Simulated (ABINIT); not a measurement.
# Electronic-structure run of ZrB2 (part 2 of 4)

ZrB2 (P6/mmm, 3 atoms in the cell); Kohn-Sham DFT of a periodic cell, revPBE, JTH PAW PBE v2.0, no spin polarisation (ABINIT 10.8.3); cutoff 462.59 eV, 10×10×8 k-mesh, fermi-dirac of 0.05 eV. The structure derives from an entry of the Crystallography Open Database.

Geometry of the input (Å; fractional positions):
```
3.1700  0.0000  0.0000
-1.5850  2.7453  0.0000
0.0000  0.0000  3.5330
Zr 0.0000  0.0000  0.0000
B  0.6667  0.3333  0.5000
B  0.3333  0.6667  0.5000
```

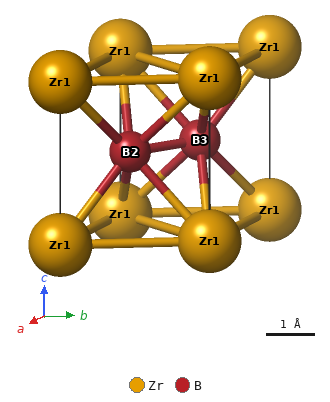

Figure 1. The structure as given in the input (ball-and-stick view of the cell of the calculation, seen slightly off an axis; atoms are numbered from 1 in the order of the input).

## Log, continued
```
 Exchange-correlation functional for the present dataset will be:
  GGA: revPBE functional - ixc=14
  Zhang and Yang, PRL 80, 890 (1998)

 Real(R)+Recip(G) space primitive vectors, cartesian coordinates (Bohr,Bohr^-1):
 R(1)=  5.9904318  0.0000000  0.0000000  G(1)=  0.1669329  0.0963787  0.0000000
 R(2)= -2.9952159  5.1878661  0.0000000  G(2)=  0.0000000  0.1927575  0.0000000
 R(3)=  0.0000000  0.0000000  6.6764024  G(3)=  0.0000000  0.0000000  0.1497813
 Unit cell volume ucvol=  2.0748629E+02 bohr^3
 Angles (23,13,12)=  9.00000000E+01  9.00000000E+01  1.20000000E+02 degrees

 Coarse grid specifications (used for wave-functions):

 getcut: wavevector=  0.0000  0.0000  0.0000  ngfft=  24  24  27
         ecut(hartree)=     17.000   => boxcut(ratio)=   2.09817

 Fine grid specifications (used for densities):

 getcut: wavevector=  0.0000  0.0000  0.0000  ngfft=  32  32  36
         ecut(hartree)=     34.000   => boxcut(ratio)=   2.03511
--------------------------------------------------------------------------------

================================================================================
 Non-SCF case, kpt    1 (  0.00000  0.00000  0.00000), residuals and eigenvalues=
  6.63E-13  7.51E-13  4.87E-13  5.66E-13  2.69E-13  2.56E-13  2.16E-13  2.49E-13
  6.22E-14  8.47E-13  5.64E-13  2.53E-13  5.25E-13  4.93E-13  6.23E-13  6.53E-13
  6.74E-06
 -1.3256E+00 -5.2360E-01 -5.0358E-01 -5.0358E-01 -6.5647E-03  3.6647E-01
  3.6647E-01  3.6808E-01  3.7632E-01  5.8785E-01  5.8785E-01  6.1694E-01
  6.1694E-01  6.4024E-01  6.5238E-01  6.5238E-01  7.5155E-01
 Non-SCF case, kpt    2 (  0.05556  0.00000  0.00000), residuals and eigenvalues=
  8.38E-13  2.10E-13  2.78E-13  1.18E-13  3.38E-13  1.59E-13  6.99E-13  3.66E-13
  6.38E-13  6.06E-13  1.27E-13  4.83E-13  4.19E-13  6.63E-13  7.02E-13  7.74E-13
  6.70E-07
 -1.3254E+00 -5.2342E-01 -5.0469E-01 -5.0382E-01 -4.2759E-03  3.5945E-01
  3.6655E-01  3.7033E-01  3.7374E-01  5.8639E-01  5.9169E-01  6.0021E-01
  6.0571E-01  6.5079E-01  6.6420E-01  6.7016E-01  7.4363E-01
 Non-SCF case, kpt    3 (  0.11111  0.00000  0.00000), residuals and eigenvalues=
  9.16E-13  3.88E-13  3.01E-13  2.14E-13  3.52E-13  1.23E-13  1.85E-13  1.01E-13
  6.86E-13  4.00E-13  7.04E-13  3.32E-13  2.13E-13  4.16E-13  9.83E-13  1.19E-11
  4.22E-08
 -1.3251E+00 -5.2287E-01 -5.0788E-01 -5.0451E-01  2.4710E-03  3.4089E-01
  3.6652E-01  3.6682E-01  3.7639E-01  5.7415E-01  5.8231E-01  5.9210E-01
  6.0095E-01  6.7686E-01  6.7991E-01  7.0354E-01  7.2611E-01
 Non-SCF case, kpt    4 (  0.16667  0.00000  0.00000), residuals and eigenvalues=
  6.49E-13  2.53E-13  1.47E-13  2.10E-13  1.91E-13  1.75E-13  4.87E-13  2.32E-13
  3.62E-13  5.42E-13  1.43E-13  7.36E-13  6.45E-13  2.92E-13  7.79E-13  6.29E-13
  1.75E-12
 -1.3245E+00 -5.2203E-01 -5.1266E-01 -5.0556E-01  1.3343E-02  3.1551E-01
  3.5743E-01  3.6575E-01  3.8397E-01  5.5234E-01  5.7634E-01  5.8541E-01
  6.0822E-01  6.8825E-01  7.1267E-01  7.1588E-01  7.4319E-01
 Non-SCF case, kpt    5 (  0.22222  0.00000  0.00000), residuals and eigenvalues=
  8.93E-13  1.05E-13  2.14E-13  3.03E-13  8.38E-13  2.92E-13  9.05E-13  6.75E-13
  8.80E-13  6.07E-13  3.72E-13  4.68E-13  5.13E-13  6.57E-13  6.44E-13  6.86E-12
  4.03E-10
 -1.3238E+00 -5.2100E-01 -5.1839E-01 -5.0685E-01  2.7884E-02  2.8696E-01
  3.4741E-01  3.6378E-01  3.8895E-01  5.4173E-01  5.6944E-01  5.8694E-01
  6.0371E-01  6.9285E-01  7.1662E-01  7.6074E-01  7.8721E-01
 Non-SCF case, kpt    6 (  0.27778  0.00000  0.00000), residuals and eigenvalues=
  8.22E-13  7.97E-13  1.68E-13  6.40E-13  9.08E-13  1.23E-13  7.30E-13  7.72E-13
  9.45E-13  4.52E-13  6.83E-13  7.02E-13  3.61E-13  9.04E-13  7.08E-13  2.72E-11
  5.58E-06
 -1.3231E+00 -5.2433E-01 -5.1989E-01 -5.0820E-01  4.5602E-02  2.5725E-01
  3.3807E-01  3.6068E-01  3.8756E-01  5.4723E-01  5.6253E-01  5.8865E-01
  5.9596E-01  6.9466E-01  7.3773E-01  8.0869E-01  8.3436E-01
 Non-SCF case, kpt    7 (  0.33333  0.00000  0.00000), residuals and eigenvalues=
  8.08E-13  2.66E-13  6.84E-13  2.57E-13  1.48E-13  2.42E-13  5.94E-13  8.82E-13
  1.53E-13  4.64E-13  3.75E-13  3.47E-13  2.46E-13  1.68E-13  2.31E-13  8.06E-10
  3.69E-05
 -1.3224E+00 -5.2977E-01 -5.1884E-01 -5.0947E-01  6.6027E-02  2.2739E-01
  3.3026E-01  3.5707E-01  3.8068E-01  5.5639E-01  5.6803E-01  5.7153E-01
  6.1019E-01  6.9525E-01  7.6692E-01  8.2877E-01  8.6188E-01
 Non-SCF case, kpt    8 (  0.38889  0.00000  0.00000), residuals and eigenvalues=
  8.06E-13  5.47E-13  5.84E-13  5.19E-13  1.36E-13  3.72E-13  1.94E-13  1.82E-13
  1.30E-13  3.56E-13  8.85E-13  2.32E-13  1.84E-13  6.88E-13  4.19E-13  2.37E-13
  1.45E-05
 -1.3218E+00 -5.3411E-01 -5.1798E-01 -5.1049E-01  8.8701E-02  1.9796E-01
  3.2444E-01  3.5377E-01  3.7252E-01  5.5161E-01  5.5734E-01  5.9859E-01
  6.2604E-01  6.9582E-01  7.9695E-01  8.0069E-01  9.0972E-01
 Non-SCF case, kpt    9 (  0.44444  0.00000  0.00000), residuals and eigenvalues=
  3.59E-13  2.07E-13  4.56E-13  2.53E-13  6.63E-13  2.03E-13  1.43E-13  2.63E-13
  4.16E-13  2.58E-13  8.88E-13  5.00E-13  8.29E-13  2.01E-13  4.06E-13  1.07E-10
  7.46E-05
 -1.3214E+00 -5.3691E-01 -5.1742E-01 -5.1115E-01  1.1302E-01  1.6960E-01
  3.2087E-01  3.5149E-01  3.6648E-01  5.4822E-01  5.4859E-01  6.3054E-01
  6.3881E-01  6.9806E-01  7.6613E-01  8.2086E-01  9.5583E-01
 Non-SCF case, kpt   10 (  0.50000  0.00000  0.00000), residuals and eigenvalues=
  2.85E-13  5.81E-13  6.60E-13  3.51E-13  2.98E-13  9.37E-14  1.65E-13  1.33E-13
  5.14E-13  6.57E-13  1.61E-13  6.49E-13  7.58E-13  6.09E-13  4.74E-13  6.33E-11
  5.21E-04
 -1.3213E+00 -5.3787E-01 -5.1722E-01 -5.1138E-01  1.3284E-01  1.4843E-01
  3.1967E-01  3.5068E-01  3.6431E-01  5.4509E-01  5.4756E-01  6.4378E-01
  6.4656E-01  7.0199E-01  7.4570E-01  8.3036E-01  9.8876E-01
 Non-SCF case, kpt   11 (  0.46667  0.06667  0.00000), residuals and eigenvalues=
  5.27E-13  4.48E-13  3.90E-13  6.66E-13  9.56E-13  4.06E-13  8.16E-13  5.02E-13
  1.70E-13  1.57E-13  4.60E-13  5.02E-13  4.45E-13  4.59E-13  7.63E-13  5.11E-10
  6.54E-05
 -1.3213E+00 -5.3740E-01 -5.1715E-01 -5.1238E-01  1.3553E-01  1.4950E-01
  3.2183E-01  3.2518E-01  3.8911E-01  5.0156E-01  5.9481E-01  6.2373E-01
  6.4378E-01  7.2584E-01  7.5183E-01  8.2777E-01  9.7861E-01
 Non-SCF case, kpt   12 (  0.43333  0.13333  0.00000), residuals and eigenvalues=
  3.09E-13  1.58E-13  6.45E-13  1.74E-13  8.88E-13  2.94E-13  4.99E-13  9.46E-13
  6.22E-14  4.95E-13  1.72E-13  6.51E-13  3.15E-13  3.52E-13  9.53E-13  1.24E-11
  1.65E-04
 -1.3211E+00 -5.3604E-01 -5.1697E-01 -5.1517E-01  1.4335E-01  1.5271E-01
  2.9273E-01  3.2827E-01  4.2050E-01  4.6134E-01  5.9232E-01  6.3363E-01
  6.4582E-01  7.6857E-01  7.7178E-01  8.2023E-01  9.5857E-01
 Non-SCF case, kpt   13 (  0.40000  0.20000  0.00000), residuals and eigenvalues=
  5.16E-13  8.99E-13  6.06E-13  5.25E-13  9.03E-13  1.84E-13  1.16E-13  9.73E-14
  6.44E-13  8.84E-13  7.20E-13  6.19E-13  8.88E-13  6.26E-13  7.59E-13  3.48E-13
  3.99E-04
 -1.3210E+00 -5.3385E-01 -5.1918E-01 -5.1673E-01  1.5551E-01  1.5810E-01
  2.5946E-01  3.3896E-01  4.2620E-01  4.5457E-01  5.6330E-01  6.1556E-01
  6.9729E-01  8.0568E-01  8.0843E-01  8.1600E-01  9.3941E-01
 Non-SCF case, kpt   14 (  0.36667  0.26667  0.00000), residuals and eigenvalues=
  9.95E-13  7.12E-13  2.61E-13  1.19E-13  1.55E-13  8.97E-13  7.28E-13  1.18E-13
  2.45E-13  2.36E-13  8.04E-14  4.59E-13  5.30E-13  2.08E-13  4.05E-13  9.23E-11
  2.95E-05
 -1.3208E+00 -5.3099E-01 -5.2361E-01 -5.1652E-01  1.6570E-01  1.7012E-01
  2.2761E-01  3.5383E-01  3.9656E-01  4.9084E-01  5.3902E-01  5.9344E-01
  7.4457E-01  7.9336E-01  8.4943E-01  8.6449E-01  9.1580E-01
 Non-SCF case, kpt   15 (  0.33333  0.33333  0.00000), residuals and eigenvalues=
  7.45E-13  4.16E-13  2.24E-13  9.62E-13  8.79E-13  5.03E-13  5.75E-13  2.26E-13
  5.17E-14  4.56E-13  7.19E-13  4.20E-13  8.33E-13  4.58E-13  5.81E-13  8.82E-13
  2.28E-06
 -1.3208E+00 -5.2762E-01 -5.2762E-01 -5.1642E-01  1.7561E-01  1.7561E-01
  2.0895E-01  3.7273E-01  3.7273E-01  5.2027E-01  5.2027E-01  5.7908E-01
  7.7618E-01  7.7618E-01  8.8806E-01  8.8806E-01  9.2017E-01
 Non-SCF case, kpt   16 (  0.30000  0.30000  0.00000), residuals and eigenvalues=
  2.73E-13  6.97E-13  2.42E-13  1.35E-13  3.05E-13  9.48E-13  5.14E-13  3.10E-13
  5.20E-13  2.04E-13  1.43E-13  1.33E-13  5.81E-13  5.85E-13  3.50E-13  4.24E-13
  3.21E-10
 -1.3208E+00 -5.3049E-01 -5.2396E-01 -5.1654E-01  1.5270E-01  1.8792E-01
  2.2284E-01  3.5486E-01  3.9548E-01  5.0745E-01  5.1522E-01  6.0018E-01
  7.5813E-01  7.7771E-01  8.5917E-01  8.6796E-01  8.8056E-01
 Non-SCF case, kpt   17 (  0.26667  0.26667  0.00000), residuals and eigenvalues=
  6.63E-13  7.18E-13  1.30E-13  1.99E-13  2.41E-13  9.67E-13  8.70E-14  3.50E-13
  4.52E-13  6.08E-13  4.99E-13  4.96E-13  3.58E-13  6.24E-13  7.91E-13  4.02E-10
  7.40E-09
 -1.3211E+00 -5.3168E-01 -5.2021E-01 -5.1693E-01  1.2426E-01  2.0278E-01
  2.4628E-01  3.4293E-01  4.2174E-01  4.9182E-01  5.0074E-01  6.3657E-01
  7.4038E-01  7.5668E-01  8.0107E-01  8.4537E-01  8.6562E-01
 Non-SCF case, kpt   18 (  0.23333  0.23333  0.00000), residuals and eigenvalues=
  4.78E-13  2.97E-13  9.23E-13  5.39E-13  9.13E-13  7.80E-13  3.19E-13  2.41E-13
  4.77E-13  6.56E-13  7.11E-13  3.63E-13  9.30E-13  3.90E-13  4.34E-13  7.15E-11
  1.87E-08
 -1.3216E+00 -5.3092E-01 -5.1760E-01 -5.1658E-01  9.7008E-02  2.2032E-01
  2.7216E-01  3.3675E-01  4.5098E-01  4.6675E-01  5.0010E-01  6.5960E-01
  7.2413E-01  7.2813E-01  7.5454E-01  8.2189E-01  8.5729E-01
 Non-SCF case, kpt   19 (  0.20000  0.20000  0.00000), residuals and eigenvalues=
  3.32E-13  4.77E-13  6.38E-13  3.56E-13  3.17E-13  4.32E-13  1.82E-13  2.87E-13
  9.35E-13  1.35E-13  1.34E-13  6.11E-13  8.02E-13  3.88E-13  5.37E-13  2.11E-10
  6.63E-08
 -1.3222E+00 -5.2824E-01 -5.1854E-01 -5.1323E-01  7.2021E-02  2.4061E-01
  2.9858E-01  3.3590E-01  4.4321E-01  4.8228E-01  5.0532E-01  6.4804E-01
  6.9861E-01  7.1070E-01  7.3402E-01  7.9738E-01  8.5743E-01
 Non-SCF case, kpt   20 (  0.16667  0.16667  0.00000), residuals and eigenvalues=
  2.27E-13  3.01E-13  2.07E-13  7.96E-13  6.53E-13  3.13E-13  1.69E-13  1.89E-13
  1.64E-13  1.96E-13  4.62E-13  4.86E-13  5.19E-13  4.87E-13  2.35E-13  4.15E-11
  9.09E-05
 -1.3229E+00 -5.2395E-01 -5.1965E-01 -5.1030E-01  4.9751E-02  2.6355E-01
  3.2359E-01  3.3967E-01  4.2218E-01  5.1398E-01  5.1603E-01  6.1736E-01
  6.7044E-01  7.0178E-01  7.2617E-01  7.7146E-01  8.5113E-01
 Non-SCF case, kpt   21 (  0.13333  0.13333  0.00000), residuals and eigenvalues=
  3.58E-13  6.43E-13  1.74E-13  9.95E-14  5.31E-13  3.10E-13  7.81E-13  7.62E-13
  7.64E-13  3.57E-13  9.65E-13  5.80E-13  5.18E-13  7.22E-13  6.64E-13  5.16E-13
  3.21E-07
 -1.3237E+00 -5.2082E-01 -5.1862E-01 -5.0787E-01  3.0574E-02  2.8869E-01
  3.4446E-01  3.4704E-01  4.0411E-01  5.3170E-01  5.4322E-01  5.9238E-01
  6.4469E-01  6.9979E-01  7.1588E-01  7.4355E-01  7.9410E-01
 Non-SCF case, kpt   22 (  0.10000  0.10000  0.00000), residuals and eigenvalues=
  3.94E-13  7.55E-13  1.52E-13  1.03E-13  3.20E-13  5.53E-13  7.10E-13  4.61E-13
  2.11E-13  6.11E-13  2.06E-13  8.24E-13  6.85E-13  5.13E-13  2.63E-13  4.73E-13
  4.56E-12
 -1.3244E+00 -5.2192E-01 -5.1305E-01 -5.0598E-01  1.4896E-02  3.1490E-01
  3.5654E-01  3.5838E-01  3.8924E-01  5.5166E-01  5.6601E-01  5.8203E-01
  6.2221E-01  7.0216E-01  7.0742E-01  7.1274E-01  7.4365E-01
 Non-SCF case, kpt   23 (  0.06667  0.06667  0.00000), residuals and eigenvalues=
  8.86E-13  5.01E-13  7.35E-13  2.51E-13  5.69E-13  5.23E-13  4.88E-13  9.81E-13
  7.26E-13  7.78E-14  6.47E-13  4.53E-13  7.01E-13  9.02E-13  6.94E-13  6.53E-13
  5.27E-13
 -1.3250E+00 -5.2281E-01 -5.0815E-01 -5.0464E-01  3.1832E-03  3.3980E-01
  3.6478E-01  3.6618E-01  3.7787E-01  5.7501E-01  5.7983E-01  5.8765E-01
  6.0415E-01  6.7944E-01  6.8519E-01  7.0288E-01  7.2429E-01
 Non-SCF case, kpt   24 (  0.03333  0.03333  0.00000), residuals and eigenvalues=
  6.82E-13  1.75E-13  3.22E-13  5.31E-13  6.00E-13  3.28E-13  2.54E-13  6.76E-13
  2.62E-13  9.09E-13  7.21E-13  2.75E-13  1.54E-13  4.74E-13  3.15E-13  5.77E-13
  2.98E-07
 -1.3254E+00 -5.2340E-01 -5.0478E-01 -5.0384E-01 -4.0937E-03  3.5899E-01
  3.6640E-01  3.7058E-01  3.7354E-01  5.8614E-01  5.9212E-01  6.0004E-01
  6.0414E-01  6.5168E-01  6.6554E-01  6.7065E-01  7.4304E-01
 Non-SCF case, kpt   25 (  0.00000  0.00000  0.00000), residuals and eigenvalues=
  6.63E-13  7.51E-13  4.87E-13  5.66E-13  2.69E-13  2.56E-13  2.16E-13  2.49E-13
  6.22E-14  8.47E-13  5.64E-13  2.53E-13  5.25E-13  4.93E-13  6.23E-13  6.53E-13
  6.74E-06
 -1.3256E+00 -5.2360E-01 -5.0358E-01 -5.0358E-01 -6.5647E-03  3.6647E-01
  3.6647E-01  3.6808E-01  3.7632E-01  5.8785E-01  5.8785E-01  6.1694E-01
  6.1694E-01  6.4024E-01  6.5238E-01  6.5238E-01  7.5155E-01
 Non-SCF case, kpt   26 (  0.00000  0.00000  0.07143), residuals and eigenvalues=
  6.45E-13  6.10E-13  9.73E-13  1.25E-13  7.77E-13  2.59E-13  8.42E-13  5.98E-13
  4.32E-13  4.30E-13  3.70E-13  7.46E-13  3.37E-13  4.00E-13  4.45E-13  7.60E-12
  3.34E-06
 -1.3255E+00 -5.2429E-01 -5.0353E-01 -5.0353E-01 -3.7792E-03  3.4391E-01
  3.6824E-01  3.6824E-01  3.9958E-01  5.7204E-01  5.7204E-01  6.1106E-01
  6.1106E-01  6.4059E-01  6.7238E-01  6.7238E-01  7.5023E-01
 Non-SCF case, kpt   27 (  0.00000  0.00000  0.14286), residuals and eigenvalues=
  3.93E-13  9.20E-13  7.76E-13  2.27E-13  7.20E-13  1.97E-13  6.45E-13  4.36E-13
  1.48E-13  6.77E-13  2.50E-13  4.06E-13  5.32E-13  3.19E-13  6.41E-13  1.51E-09
  7.98E-08
 -1.3254E+00 -5.2620E-01 -5.0340E-01 -5.0340E-01  4.2928E-03  3.1516E-01
  3.7351E-01  3.7351E-01  4.2606E-01  5.4567E-01  5.4567E-01  5.9501E-01
  5.9501E-01  6.4157E-01  7.1112E-01  7.1112E-01  7.4658E-01
 Non-SCF case, kpt   28 (  0.00000  0.00000  0.21429), residuals and eigenvalues=
  2.61E-13  2.10E-13  8.44E-13  9.11E-13  9.29E-13  2.56E-13  1.44E-13  2.83E-13
  2.58E-13  2.76E-13  8.71E-13  5.82E-13  6.38E-13  5.00E-13  6.04E-13  6.14E-13
  5.68E-11
 -1.3253E+00 -5.2892E-01 -5.0321E-01 -5.0321E-01  1.6815E-02  2.8604E-01
  3.8211E-01  3.8211E-01  4.5276E-01  5.2129E-01  5.2129E-01  5.7240E-01
  5.7240E-01  6.4309E-01  7.4134E-01  7.5532E-01  7.5532E-01
 Non-SCF case, kpt   29 (  0.00000  0.00000  0.28571), residuals and eigenvalues=
  7.67E-13  3.29E-13  1.51E-13  2.64E-13  2.54E-13  1.23E-13  2.16E-13  2.75E-13
```

The revPBE band structure behind this (3 atoms in its input) took 25 s of wall time on one thread of Arm Neoverse V2. Command: `abinit run.abi > log 2>&1`. The host was shared with other jobs.
